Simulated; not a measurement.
# PbO$_{2}$: geometry relaxation (part 2 of 3)

The same run, continued: PbO$_{2}$ (I4₁/amd, 6 atoms in the cell); DFT r2SCAN, scalar-relativistic, plane waves, PAW, no spin polarisation; cutoff 500 eV, 8×8×8 k-mesh, Gaussian smearing of 0.1 eV. The structure was made by swapping elements on the sites of another compound; it need not be a known phase. It belongs to a series of runs on one base structure; here: Zr -> Pb on all its sites, cell and atoms relaxed.

Geometry of the input (Å; fractional positions):
```
-1.8839  1.8839  5.0206
1.8839  -1.8839  5.0206
1.8839  1.8839  -5.0206
Pb 0.0000  0.0000  0.0000
Pb 0.7500  0.2500  0.5000
O  0.7986  0.7986  0.0000
O  0.2014  0.2014  -0.0000
O  0.9514  0.4514  0.5000
O  0.5486  0.0486  0.5000
```

## What the program printed, continued
```
SCF iter   1: F=—  HF=-26110.964231 eV  |F-HF|=—  |Δ(HF+E_count)|=         —  Δρ=9.01e-4  dr2=6.71e-5  dr2_τ=1.89e-4  ethr=1.67e-7  ⟨swp⟩=3.8  Hψ=14429  notcnv=0
preconditioner: auto → Resta (q_TF=auto, 2.465 Å⁻¹)  ε∞=3.6  [insulator: Δε(μ)=0.467 eV  Ē_g=17.032 eV  σ=0.100 eV  W_gap=0.89  n_scr=32 (ndim 8)  ℏωp=27.4 eV  f_vac=0.172  D(μ)=0.15/eV (n_scr^D=0)  ε∞_Penn≈3.6]
SCF iter   2: F=—  HF=-26110.968202 eV  |F-HF|=—  |Δ(HF+E_count)|=   3.97e-3  Δρ=4.51e-4  dr2=2.00e-5  dr2_τ=1.14e-4  ethr=1.29e-7  ⟨swp⟩=2.0  Hψ=3426  notcnv=0
SCF iter   3: F=—  HF=-26110.968807 eV  |F-HF|=—  |Δ(HF+E_count)|=   6.06e-4  Δρ=1.43e-4  dr2=1.84e-6  dr2_τ=1.05e-5  ethr=3.84e-8  ⟨swp⟩=2.0  Hψ=3431  notcnv=0
SCF iter   4: F=—  HF=-26110.968862 eV  |F-HF|=—  |Δ(HF+E_count)|=   5.43e-5  Δρ=9.26e-6  dr2=2.81e-8  dr2_τ=2.08e-8  ethr=3.53e-9  ⟨swp⟩=2.1  Hψ=3435  notcnv=0
SCF iter   5: F=-26110.968862 eV  HF=-26110.968862 eV  |F-HF|=2.42e-9  |Δ(HF+E_count)|=   1.38e-7  Δρ=1.60e-6  dr2=1.19e-9  dr2_τ=5.31e-10  ethr=1.15e-11  ⟨swp⟩=8.7  Hψ=9929  notcnv=0
SCF 7 converged in 5 iterations: F = -26110.968862 eV  dr2 = 1.19e-9
relax step   7: F+E_penalty+E_count = -26110.96886176 eV  Δ(F+E_penalty+E_count) = -2.708e-2 eV  max|allowed force component| = 1.222e-2 eV/Å  Δτ_max = 0.0000 Å  P = +0.514 GPa  Ω = 95.613 Å³  stress off target by 7.88e-1 GPa  SCF on the basis re-selected at this cell (its energy is not comparable with the rows above)  (5 SCF iters)
basis re-selected at this cell: Δ(F+E_penalty+E_count) = -2.708e-2 eV, ΔP = +0.495 GPa vs the last step (what re-selecting the basis moved, of the pressure what is left beyond the Pulay correction that the steps carried, after the strain that the cell walked since its last selection, with what the two solves' SCF thresholds leave and, on support functions, any second-order correction that the steps lacked; it is no measure of the basis error at this ecutwfc). The dense FFT grid was sized anew with the basis: this SCF ran on 32×32×48 points, the steps before it on 30×30×45, so part of this shift can come from that change (see relax.cell in the input reference). This SCF's stress stands 7.88e-1 GPa from its target on what of the cell is left free (relax.cell.stress_tol is 5.00e-1 GPa) and its largest allowed force component is 1.22e-2 eV/Å (relax.f_tol is 5.00e-2 eV/Å): not within both, so this SCF does not close the relaxation
Crystal: 6 atoms, lattice volume = 96.036 Å³
iter 1 solved again at ethr=1.23e-6 eV; its pass at ethr=3.10e-3 eV (dr2=6.39e-4 eV) is discarded
SCF iter   1: F=—  HF=-26110.967552 eV  |F-HF|=—  |Δ(HF+E_count)|=         —  Δρ=1.38e-3  dr2=6.56e-4  dr2_τ=8.16e-3  ethr=1.23e-6  ⟨swp⟩=2.9  Hψ=12604  notcnv=0
preconditioner: auto → Resta (q_TF=auto, 2.463 Å⁻¹)  ε∞=3.6  [insulator: Δε(μ)=0.441 eV  Ē_g=17.000 eV  σ=0.100 eV  W_gap=0.63  n_scr=32 (ndim 8)  ℏωp=27.3 eV  f_vac=0.172  D(μ)=0.12/eV (n_scr^D=0)  ε∞_Penn≈3.6]
SCF iter   2: F=—  HF=-26110.971663 eV  |F-HF|=—  |Δ(HF+E_count)|=   4.11e-3  Δρ=6.46e-4  dr2=2.22e-4  dr2_τ=1.31e-5  ethr=1.23e-6  ⟨swp⟩=2.0  Hψ=3666  notcnv=0
SCF iter   3: F=—  HF=-26110.971657 eV  |F-HF|=—  |Δ(HF+E_count)|=   5.98e-6  Δρ=2.19e-4  dr2=2.72e-5  dr2_τ=4.33e-6  ethr=4.27e-7  ⟨swp⟩=2.0  Hψ=2960  notcnv=0
SCF iter   4: F=—  HF=-26110.971663 eV  |F-HF|=—  |Δ(HF+E_count)|=   6.59e-6  Δρ=8.59e-5  dr2=4.89e-6  dr2_τ=7.66e-7  ethr=5.23e-8  ⟨swp⟩=2.0  Hψ=3316  notcnv=0
SCF iter   5: F=—  HF=-26110.971665 eV  |F-HF|=—  |Δ(HF+E_count)|=   1.40e-6  Δρ=3.50e-5  dr2=7.78e-7  dr2_τ=7.76e-8  ethr=9.40e-9  ⟨swp⟩=2.1  Hψ=2612  notcnv=0
SCF iter   6: F=-26110.971666 eV  HF=-26110.971665 eV  |F-HF|=6.54e-8  |Δ(HF+E_count)|=   6.23e-7  Δρ=1.31e-5  dr2=9.82e-8  dr2_τ=5.36e-9  ethr=1.15e-9  ⟨swp⟩=7.4  Hψ=8449  notcnv=0
SCF 8 converged in 6 iterations: F = -26110.971666 eV  dr2 = 9.82e-8
relax step   8: F+E_penalty+E_count = -26110.97166552 eV  Δ(F+E_penalty+E_count) = -2.804e-3 eV  max|allowed force component| = 1.066e-2 eV/Å  Δτ_max = 0.0054 Å  P = -0.012 GPa  Ω = 96.036 Å³  energy of the carried Pulay correction = -1.145e-4 eV  (6 SCF iters, dr2 threshold 6.00e-7 eV, accepted)
Basis set: ecut = 500 eV, 2419 PW (Γ), FFT grids on a1+a3, a2+a3, a3, exchange–correlation on 128×128×180 points (64 copies of the dense FFT grid, shifted against one another)
iter 1 solved again at ethr=1.08e-7 eV; its pass at ethr=3.10e-3 eV (dr2=5.64e-5 eV) is discarded
SCF iter   1: F=—  HF=-26110.971732 eV  |F-HF|=—  |Δ(HF+E_count)|=         —  Δρ=8.41e-5  dr2=2.75e-7  dr2_τ=2.30e-7  ethr=1.08e-7  ⟨swp⟩=4.1  Hψ=14643  notcnv=0
preconditioner: auto → Resta (q_TF=auto, 2.463 Å⁻¹)  ε∞=3.6  [insulator: Δε(μ)=0.441 eV  Ē_g=17.004 eV  σ=0.100 eV  W_gap=0.65  n_scr=32 (ndim 8)  ℏωp=27.3 eV  f_vac=0.173  D(μ)=0.13/eV (n_scr^D=0)  ε∞_Penn≈3.6]
SCF iter   2: F=—  HF=-26110.971773 eV  |F-HF|=—  |Δ(HF+E_count)|=   4.14e-5  Δρ=4.27e-5  dr2=8.93e-8  dr2_τ=8.03e-7  ethr=5.29e-10  ⟨swp⟩=2.9  Hψ=3710  notcnv=0
SCF iter   3: F=-26110.971770 eV  HF=-26110.971770 eV  |F-HF|=3.96e-9  |Δ(HF+E_count)|=   2.99e-6  Δρ=2.19e-6  dr2=2.79e-9  dr2_τ=1.60e-9  ethr=1.15e-11  ⟨swp⟩=7.3  Hψ=10980  notcnv=0
SCF 9 converged in 3 iterations: F = -26110.971770 eV  dr2 = 2.79e-9
relax step   9: F+E_penalty+E_count = -26110.97176996 eV  Δ(F+E_penalty+E_count) = -1.044e-4 eV  max|allowed force component| = 1.077e-2 eV/Å  Δτ_max = 0.0000 Å  P = -0.014 GPa  Ω = 96.036 Å³  stress off target by 2.11e-1 GPa  SCF on the basis re-selected at this cell (its energy is not comparable with the rows above)  (3 SCF iters)
```

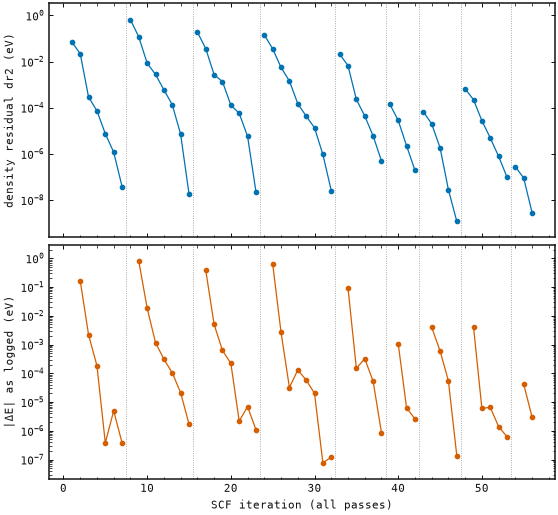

*Convergence of the self-consistent field: density residual dr2 and size of the energy change against the SCF iteration. The dotted lines part the SCF passes of the relaxation: geometry steps, rejected trials and re-solves on a re-selected basis.*

The 9 passes take 3 to 9 iterations each, 56 in all.

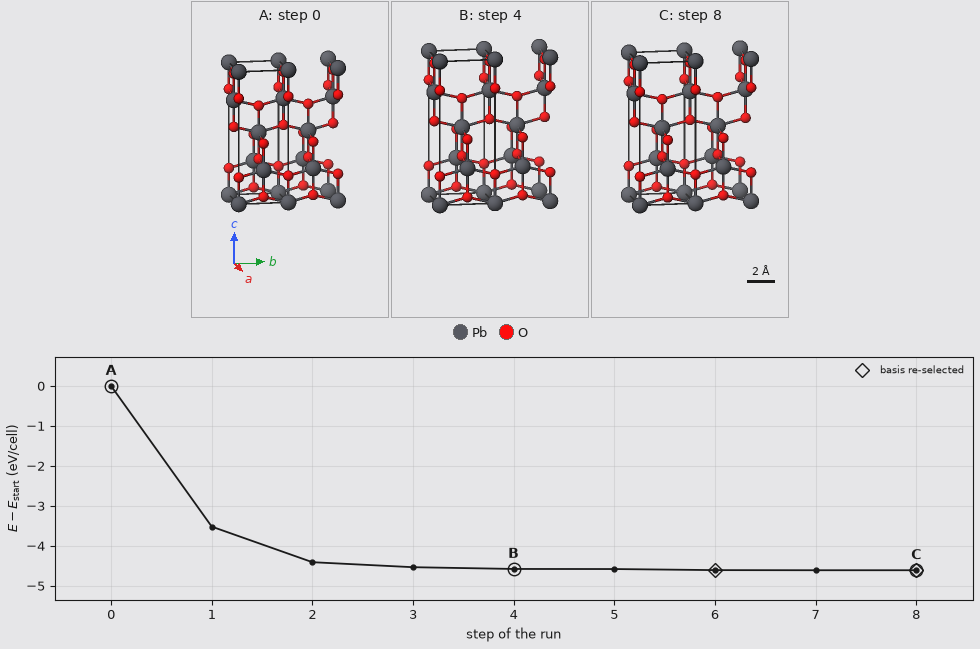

*Frames of the relaxation (ball-and-stick view of the cell 2 times as large as that of the calculation, set on its symmetry axes, repeated 1 × 2 × 1, seen slightly off an axis) above the curves, on which the letters mark them (the first geometry is step 0 here and step 1 in the log).*

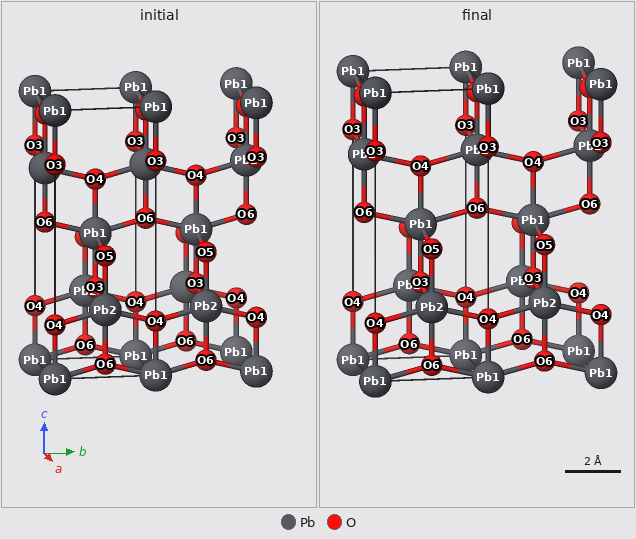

*Before (left) and after (right) the relaxation, at one scale (ball-and-stick view of the cell 2 times as large as that of the calculation, set on its symmetry axes, repeated 1 × 2 × 1, seen slightly off an axis).*

The largest moves relative to the cell, 0.005 Å, are those of O3, O4, O5 and O6. Pb stays in place. Cell: a = b 3.768 → 4.220 Å (+12.0 %), c 10.041 → 10.785 Å (+7.4 %). Volume +34.7 %. Among the contacts that change: Pb1–O5 1.946 → 2.173 Å, Pb1–O3 2.022 → 2.176 Å. The space group stays I4_1/amd (No. 141). Over 6 geometry steps the energy falls by 4.608 eV per cell of the calculation. Largest force component: 1.4 eV/Å at the start, 0.011 eV/Å at the end. The pressure goes from 80.40 to −0.01 GPa. The energy change given includes the shifts at the re-selections in mid-walk, which come without any move. A last SCF at the same geometry on a re-selected plane-wave basis shifts the energy by −0.1 meV per cell of the calculation. (Atoms are counted from 1 in the order of the input.)

```
basis re-selected at this cell: Δ(F+E_penalty+E_count) = -1.044e-4 eV, ΔP = -0.002 GPa vs the last step (what re-selecting the basis moved, of the pressure what is left beyond the Pulay correction that the steps carried, after the strain that the cell walked since its last selection, with what the two solves' SCF thresholds leave and, on support functions, any second-order correction that the steps lacked; it is no measure of the basis error at this ecutwfc). The dense FFT grid was sized anew with the basis: this SCF ran on 32×32×45 points, the steps before it on 32×32×48, so part of this shift can come from that change (see relax.cell in the input reference). This SCF's stress stands 2.11e-1 GPa from its target on what of the cell is left free (relax.cell.stress_tol is 5.00e-1 GPa) and its largest allowed force component is 1.08e-2 eV/Å (relax.f_tol is 5.00e-2 eV/Å): within both
SCF converged after 3 iterations
Free energy (F): -26110.971770 eV
Harris-Foulkes:  -26110.971770 eV  (|F-HF|=3.96e-9)
Internal energy: -26110.971142 eV  (E = F + TS)
E sigma→0 (E₀):  -26110.971456 eV
Entropy (-TS):   -0.000628 eV (-0.105 meV/atom)
Fermi energy:    5.670810 eV
--- Per-component energies (eV) ---
  E_band       = -213.255917
  E_kinetic    = 1283.453881
  E_local      = -4112.811100  (includes V_loc(G=0)·N_el)
  E_nonlocal   = 905.185071
  E_hartree    = 1619.214097
  E_xc         = -696.574885
  E_vxc        = -695.042905  (∫ρ·V_xc dr)
  E_paw        = -21536.315673  (= ΣΔE_a)
  E_vpaw       = -879.547702  (= ΣTr[D̂ρ^β])
  E_aug_tail   = 0.003784  (compensation charges beyond the density's cutoff)
  E_vtau       = 47.072803  (kinetic-family band-sum trace: ∫τ·v_τ [+ j·A + Jᵃ·Aᵃ] dr)
  E_ewald      = -3574.929559
  E_core_change = 1.803241  (= ΣΔE_core)
  E_smearing   = -0.000628  (= −TS)
  E_closure    = -0.000000  (closes the sum)
  Σ components = -26110.971770   (vs F -26110.971770, Δ=0.00e0)
--- Forces (eV/Å), atoms counted from 1 ---
  atom   1  Pb    -0.00000000     0.00000000     0.00000000
  atom   2  Pb    -0.00000000     0.00000000     0.00000000
  atom   3  O      0.00000000     0.00000000     0.01077240
  atom   4  O      0.00000000    -0.00000000    -0.01077240
  atom   5  O     -0.00000000     0.00000000    -0.01077240
  atom   6  O      0.00000000     0.00000000     0.01077240
  max |Σ_I F_I| component: 3.47e-18 eV/Å
--- Stress (GPa, compression-positive) ---
        0.084786       0.000000       0.000000
        0.000000       0.084786       0.000000
        0.000000       0.000000      -0.210972
  P = ⅓ Tr σ = -0.0138 GPa (-0.138 kbar)
--- Band table (eV; the first three rows and the last of 59) ---
  k-point 0: bands = ["-13.3013", "-13.0295", "-12.9703", "-12.5999", "-9.9983", "-9.9366", "-9.9366", "-9.7127", "-9.6898", "-9.6898", "-9.6489", "-8.4153", "-8.0114", "-7.8695", "-0.2285", "1.6177", "1.6177", "2.1053", "2.6573", "2.6573", "3.5787", "4.5350", "4.9361", "4.9361", "5.1236", "5.1236", "5.6443", "9.3793", "14.3984", "15.1300", "15.7057", "17.0396"]
  k-point 1: bands = ["-13.2190", "-12.9442", "-12.9207", "-12.5272", "-9.9774", "-9.9505", "-9.9222", "-9.7182", "-9.7048", "-9.6893", "-9.6396", "-8.5709", "-8.2373", "-7.9439", "-0.9846", "1.3822", "1.7125", "1.9770", "2.4576", "3.4318", "4.0315", "4.3927", "4.9514", "4.9867", "5.0036", "5.1877", "6.5217", "9.5007", "14.5803", "15.2326", "15.6080", "16.1198"]
  k-point 2: bands = ["-13.0120", "-12.8007", "-12.7030", "-12.3328", "-9.9968", "-9.8885", "-9.8809", "-9.7487", "-9.7281", "-9.7129", "-9.5931", "-8.9686", "-8.7610", "-8.1815", "-1.9485", "-0.2106", "1.6225", "2.8843", "3.6553", "3.8854", "4.0029", "4.4463", "4.6477", "5.2067", "5.2089", "5.3218", "8.2304", "9.9119", "14.5470", "14.6462", "14.9581", "15.7243"]
  k-point 58: bands = ["-13.2325", "-13.2325", "-12.6525", "-12.6525", "-9.9986", "-9.9986", "-9.7085", "-9.7085", "-9.6809", "-9.6809", "-9.6185", "-9.6185", "-7.5142", "-7.5142", "1.1973", "1.1973", "1.2206", "1.2206", "3.2264", "3.2264", "3.2672", "3.2672", "4.7386", "4.7386", "5.1982", "5.1982", "8.1289", "8.1289", "13.2466", "13.2466", "17.5205", "17.5205"]
--- Relaxed structure (7 steps of the walk, 7 accepted, 2 SCFs on fresh bases) ---
  F+E_penalty+E_count = -26110.97176996 eV   max|allowed force component| = 1.077e-2 eV/Å   (the final SCF, on the basis selected at the relaxed cell)
  cell:  # Å, volume = 96.0356 Å³
    - [-2.110000777216331, 2.110000777216331, 5.392707867216752]
    - [2.110000777216331, -2.110000777216331, 5.392707867216752]
    - [2.110000777216331, 2.110000777216331, -5.392707867216752]
  atoms:
    - { symbol: Pb, position: [-4.3189800746007646e-20, -4.318980074600841e-20, -1.729372282431756e-33] }
    - { symbol: Pb, position: [0.75, 0.25, 0.5] }
    - { symbol: O, position: [0.7982193493629379, 0.7982193493629379, -2.3081621893057677e-33] }
    - { symbol: O, position: [0.2017806506370621, 0.2017806506370621, -7.152032536557626e-34] }
    - { symbol: O, position: [0.9517806506370621, 0.45178065063706213, 0.5] }
    - { symbol: O, position: [0.5482193493629379, 0.04821934936293792, 0.5] }
```

## Trajectory as extended XYZ (Å, eV, eV/Å), 9 frames, from step=1 to step=9
```
6
Lattice="-1.8839 1.8839 5.0206 1.8839 -1.8839 5.0206 1.8839 1.8839 -5.0206" Properties=species:S:1:pos:R:3:forces:R:3 step=1 energy=-26106.36342 pressure_GPa=80.40
Pb    0.0000    0.0000    0.0000    0.0000   0.0000   0.0000
Pb    0.0000    1.8839    2.5103    0.0000   0.0000   0.0000
O     0.0000    0.0000    8.0194    0.0000   0.0000  -1.4362
O     0.0000    0.0000    2.0219    0.0000   0.0000   1.4362
O     0.0000    1.8839    4.5322    0.0000   0.0000   1.4362
O     0.0000    1.8839    0.4884    0.0000   0.0000  -1.4362
6
Lattice="-1.9757 1.9757 5.2543 1.9757 -1.9757 5.2543 1.9757 1.9757 -5.2543" Properties=species:S:1:pos:R:3:forces:R:3 step=2 energy=-26109.88101 pressure_GPa=29.02
Pb    0.0000    0.0000    0.0000    0.0000   0.0000   0.0000
Pb    0.0000    1.9757    2.6271    0.0000   0.0000   0.0000
O     0.0000    0.0000    8.3778    0.0000   0.0000  -0.2447
O     0.0000    0.0000    2.1307    0.0000   0.0000   0.2447
O     0.0000    1.9757    4.7579    0.0000   0.0000   0.2447
O     0.0000    1.9757    0.4964    0.0000   0.0000  -0.2447
6
Lattice="-2.0387 2.0387 5.4046 2.0387 -2.0387 5.4046 2.0387 2.0387 -5.4046" Properties=species:S:1:pos:R:3:forces:R:3 step=3 energy=-26110.77064 pressure_GPa=9.14
Pb    0.0000    0.0000    0.0000    0.0000   0.0000   0.0000
Pb    0.0000    2.0387    2.7023    0.0000   0.0000   0.0000
O     0.0000    0.0000    8.6227    0.0000   0.0000   0.0798
O     0.0000    0.0000    2.1865    0.0000   0.0000  -0.0798
O     0.0000    2.0387    4.8888    0.0000   0.0000  -0.0798
O     0.0000    2.0387    0.5158    0.0000   0.0000   0.0798
6
Lattice="-2.0950 2.0950 5.5883 2.0950 -2.0950 5.5883 2.0950 2.0950 -5.5883" Properties=species:S:1:pos:R:3:forces:R:3 step=4 energy=-26110.89576 pressure_GPa=-2.44
Pb    0.0000    0.0000    0.0000    0.0000   0.0000   0.0000
Pb    0.0000    2.0950    2.7941    0.0000   0.0000   0.0000
O     0.0000    0.0000    8.9785    0.0000   0.0000  -0.1996
O     0.0000    0.0000    2.1980    0.0000   0.0000   0.1996
O     0.0000    2.0950    4.9922    0.0000   0.0000   0.1996
O     0.0000    2.0950    0.5961    0.0000   0.0000  -0.1996
6
Lattice="-2.0946 2.0946 5.4509 2.0946 -2.0946 5.4509 2.0946 2.0946 -5.4509" Properties=species:S:1:pos:R:3:forces:R:3 step=5 energy=-26110.93969 pressure_GPa=-0.11
Pb    0.0000    0.0000    0.0000    0.0000   0.0000   0.0000
Pb    0.0000    2.0946    2.7255    0.0000   0.0000   0.0000
O     0.0000    0.0000    8.7095    0.0000   0.0000   0.0481
O     0.0000    0.0000    2.1923    0.0000   0.0000  -0.0481
O     0.0000    2.0946    4.9177    0.0000   0.0000  -0.0481
O     0.0000    2.0946    0.5332    0.0000   0.0000   0.0481
6
Lattice="-2.0989 2.0989 5.4258 2.0989 -2.0989 5.4258 2.0989 2.0989 -5.4258" Properties=species:S:1:pos:R:3:forces:R:3 step=6 energy=-26110.94178 pressure_GPa=0.02
Pb    0.0000    0.0000    0.0000    0.0000   0.0000   0.0000
Pb    0.0000    2.0989    2.7129    0.0000   0.0000   0.0000
O     0.0000    0.0000    8.6678    0.0000   0.0000   0.0120
O     0.0000    0.0000    2.1838    0.0000   0.0000  -0.0120
O     0.0000    2.0989    4.8967    0.0000   0.0000  -0.0120
O     0.0000    2.0989    0.5291    0.0000   0.0000   0.0120
6
Lattice="-2.0989 2.0989 5.4258 2.0989 -2.0989 5.4258 2.0989 2.0989 -5.4258" Properties=species:S:1:pos:R:3:forces:R:3 step=7 energy=-26110.96886 pressure_GPa=0.51
Pb    0.0000    0.0000    0.0000    0.0000   0.0000   0.0000
Pb    0.0000    2.0989    2.7129    0.0000   0.0000   0.0000
O     0.0000    0.0000    8.6678    0.0000   0.0000   0.0122
O     0.0000    0.0000    2.1838    0.0000   0.0000  -0.0122
O     0.0000    2.0989    4.8967    0.0000   0.0000  -0.0122
O     0.0000    2.0989    0.5291    0.0000   0.0000   0.0122
6
Lattice="-2.1100 2.1100 5.3927 2.1100 -2.1100 5.3927 2.1100 2.1100 -5.3927" Properties=species:S:1:pos:R:3:forces:R:3 step=8 energy=-26110.97167 pressure_GPa=-0.01
Pb    0.0000    0.0000    0.0000    0.0000   0.0000   0.0000
Pb    0.0000    2.1100    2.6964    0.0000   0.0000   0.0000
O     0.0000    0.0000    8.6091    0.0000   0.0000   0.0107
O     0.0000    0.0000    2.1763    0.0000   0.0000  -0.0107
O     0.0000    2.1100    4.8726    0.0000   0.0000  -0.0107
O     0.0000    2.1100    0.5201    0.0000   0.0000   0.0107
6
Lattice="-2.1100 2.1100 5.3927 2.1100 -2.1100 5.3927 2.1100 2.1100 -5.3927" Properties=species:S:1:pos:R:3:forces:R:3 step=9 energy=-26110.97177 pressure_GPa=-0.01
Pb    0.0000    0.0000    0.0000    0.0000   0.0000   0.0000
Pb    0.0000    2.1100    2.6964    0.0000   0.0000   0.0000
O     0.0000    0.0000    8.6091    0.0000   0.0000   0.0108
O     0.0000    0.0000    2.1763    0.0000   0.0000  -0.0108
O     0.0000    2.1100    4.8726    0.0000   0.0000  -0.0108
O     0.0000    2.1100    0.5201    0.0000   0.0000   0.0108
```

The r2SCAN cell relaxation behind this (6 atoms in its input) needed 88 s on 2 threads of Intel Xeon Platinum 8488C (Sapphire Rapids), with a peak memory of 0.73 GiB. Command: `dft run input.yaml --threads 2 --pin off --max-ram 5120MiB --backend cpu --events-out ev --progress --plain --runs-dir out`. The host was shared, and the program was a development build.
